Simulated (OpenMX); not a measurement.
# TlBi₂: 7 runs along one coordinate

System: TlBi₂ (3 atoms in the cell).
Method: Kohn-Sham DFT of a periodic cell, LDA, OpenMX 2013 LDA set, no spin polarisation (OpenMX 3.8.5).

The 7 runs differ only in the geometry, by an even scaling of the cell at fixed fractional positions. The structure derives from a Materials Project entry.

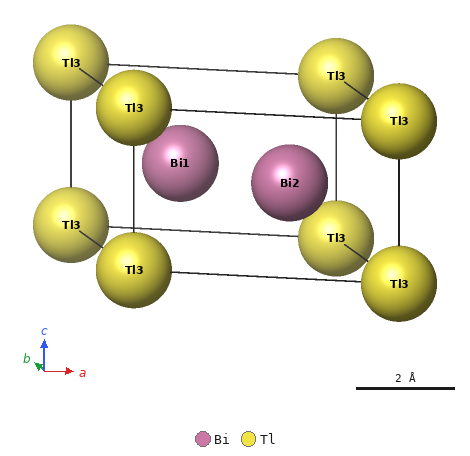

Figure 1. The structure of run 4 (spheres-only view of the cell of the calculation, seen slightly off an axis; atoms are numbered from 1 in the order of the input). An atom can appear more than once, as a periodic image.

### Input of run 4
```
System.CurrrentDirectory             ./
System.Name                          TlBi2
DATA.PATH                            ./DFT_DATA13
level.of.stdout                      1
level.of.fileout                     0
Species.Number                       2
<Definition.of.Atomic.Species
  Bi  Bi8.0-s3p2d2f1         Bi_CA13
  Tl  Tl8.0-s3p2d2f1         Tl_CA13
Definition.of.Atomic.Species>

Atoms.Number                         3
Atoms.SpeciesAndCoordinates.Unit     FRAC
<Atoms.SpeciesAndCoordinates
    1  Bi    0.3333333333    0.6666666667    0.5000000000   7.500  7.500
    2  Bi    0.6666666667    0.3333333333    0.5000000000   7.500  7.500
    3  Tl    0.0000000000    0.0000000000    0.0000000000   9.500  9.500
Atoms.SpeciesAndCoordinates>

Atoms.UnitVectors.Unit               Ang
<Atoms.UnitVectors
     5.7086645028    0.0000000000    0.0000000000
    -2.8543322514    4.9438484811    0.0000000000
     0.0000000000    0.0000000000    3.3937555800
Atoms.UnitVectors>

scf.XcType                           LDA
scf.SpinPolarization                 off
scf.ElectronicTemperature            580.226
scf.energycutoff                     500.0
scf.maxIter                          100
scf.EigenvalueSolver                 band
scf.Kgrid                            7 7 9
scf.Mixing.Type                      rmm-diisk
scf.Init.Mixing.Weight               0.05
scf.Min.Mixing.Weight                0.001
scf.Max.Mixing.Weight                0.3
scf.Mixing.History                   25
scf.Mixing.StartPulay                8
scf.criterion                        1.0e-8
scf.stress.tensor                    on
MD.Type                              nomd
Band.dispersion                      on
Band.Nkpath                          9
<Band.kpath
    6   0.000000  0.000000  0.000000    0.500000  0.000000  0.000000  G M
    4   0.500000  0.000000  0.000000    0.333333  0.333333  0.000000  M K
    7   0.333333  0.333333  0.000000    0.000000  0.000000  0.000000  K G
    9   0.000000  0.000000  0.000000    0.000000  0.000000  0.500000  G A
    6   0.000000  0.000000  0.500000    0.500000  0.000000  0.500000  A L
    4   0.500000  0.000000  0.500000    0.333333  0.333333  0.500000  L H
    7   0.333333  0.333333  0.500000    0.000000  0.000000  0.500000  H A
    9   0.500000  0.000000  0.500000    0.500000  0.000000  0.000000  L M
    9   0.333333  0.333333  0.000000    0.333333  0.333333  0.500000  K H
Band.kpath>
```

Command:
```bash
openmx TlBi2.dat -nt 1 > TlBi2.std
```

Lattice vectors (Å) and fractional positions of run 4:
```
   5.708665    0.000000    0.000000
  -2.854332    4.943848    0.000000
   0.000000    0.000000    3.393756
Bi  0.333333  0.666667  0.500000
Bi  0.666667  0.333333  0.500000
Tl  0.000000  0.000000  0.000000
```

Run 5 has the same physical settings and fractional positions; its lattice vectors (Å) are:
```
   5.746471    0.000000    0.000000
  -2.873236    4.976590    0.000000
   0.000000    0.000000    3.416231
```

### Results, with one run withheld

```csv
run,volume per atom (Å³),"free energy per atom, from the lowest run given (meV)"
1,30.011,0.00
2,30.650,0.70
3,31.289,5.57
4,31.927,14.06
5,32.566,?
6,33.204,40.11
7,33.843,56.98
```

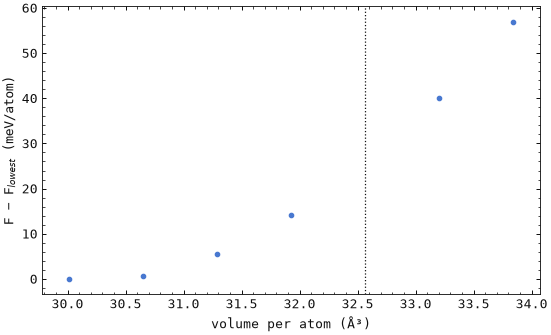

Figure 2. Free energy per atom of the runs given; the dotted line marks run 5.

Fit the runs given and predict run 5.

A cubic polynomial in V^(−2/3) (the Birch–Murnaghan form), fitted to the 6 runs given, misses them by at most 0.01 meV per atom. With x = V^(−2/3) − 0.09968 Å⁻², it reads F = 11.727 − 7019.3 x + 1.0046e+06 x² + 6.7048e+06 x³ (meV per atom). At run 5 it gives 25.71 meV per atom, and the run itself gives 25.70. The fit has its minimum at 30.225 Å³ per atom, where V d²F/dV² gives 53.7 GPa. Cell shape and fractional positions are held, so this is the stiffness under even scaling; the relaxed bulk modulus wasn't computed.

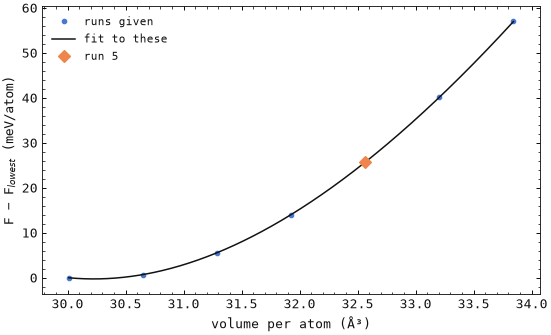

Figure 3. The fit and the withheld run.

### Some lines of the output (run 5)
```
[...]
  Cell_Volume =    659.290643634303 (Bohr^3)
        Total energy (Hartree) at MD = 1
   kloop=0
   kloop=1
   kloop=220
```

Notes: Points of doubt noted for this run: few d functions beyond semicore. Spin–orbit coupling is left out, which matters for Bi and Tl. With a small basis of atomic orbitals these values can differ much from converged plane-wave results.

Wall time of the runs with 3 atoms in the input: LDA single point (6 runs), 4.3 to 5.3 min each; LDA band structure, 6.2 min. They ran on one thread of Intel Xeon 6975P-C (Granite Rapids). Each time covers all that its run computed. The hosts were shared with other jobs.
